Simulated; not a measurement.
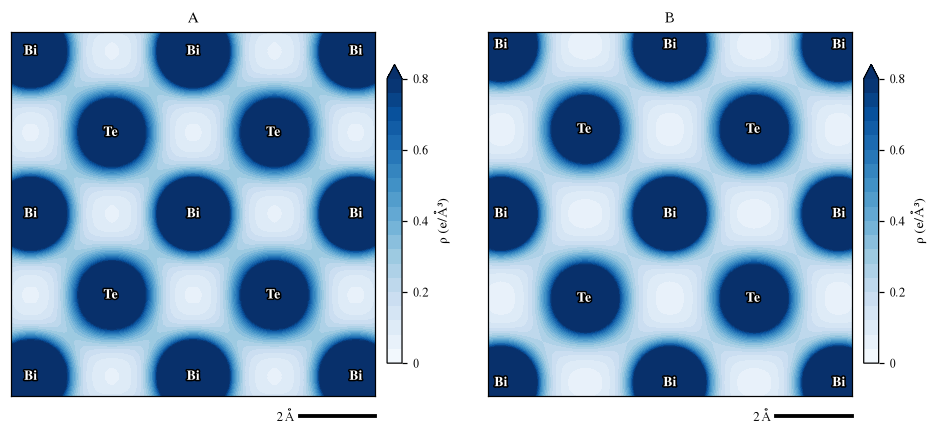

BiTe. The valence charge density (pseudo) of two cells that differ in size, on the (110) plane of each (indices in the axes of the calculation cell), at one length scale and on one colour scale; one has 28.2 and the other 31.6 Å³ an atom.

These are results of an electronic-structure code, DFT PBE, scalar-relativistic, plane waves, PAW, not measurements.

In a PAW calculation such maps are meaningful between the atoms, not at the nuclei.

> Which panel shows the smaller cell, and what does the compression change?

Panel A is the smaller cell, by 11 % in volume. From the larger cell to the smaller, Bi–Te goes from 3.16 to 3.04 Å, and the density at its midpoint from 0.24 to 0.29 e/Å³; the pressure goes from 5.0 to 15 GPa.

Timing: of two timed runs behind this (PBE cell relaxation), the shorter took 17 s of wall time and the longer 21 s, on one thread of Intel Xeon 6975P-C (Granite Rapids). Shared hosts; development build.
